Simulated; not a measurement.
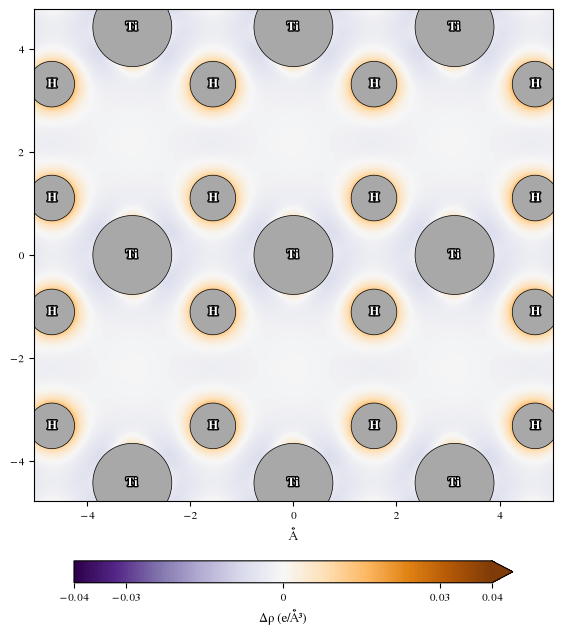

TiH$_{2}$. Difference of the valence pseudo-densities of two functionals at the same geometry, on the (011̄) plane of the calculation cell: PBE less PBEsol.

Both computed with an electronic-structure code (plane waves, PAW), on the same k-point mesh. Grey discs cover the atomic cores.

> What does the difference map show?

Against PBEsol, PBE gives a change of −0.006 e/Å³ at the midpoint of Ti–H.

Wall times with 3 atoms in the input: PBE single point, 21 s; PBEsol single point, 23 s. They ran on one thread of Arm Neoverse V1. This isn't a like-for-like benchmark. The hosts were shared, and the program was a development build.
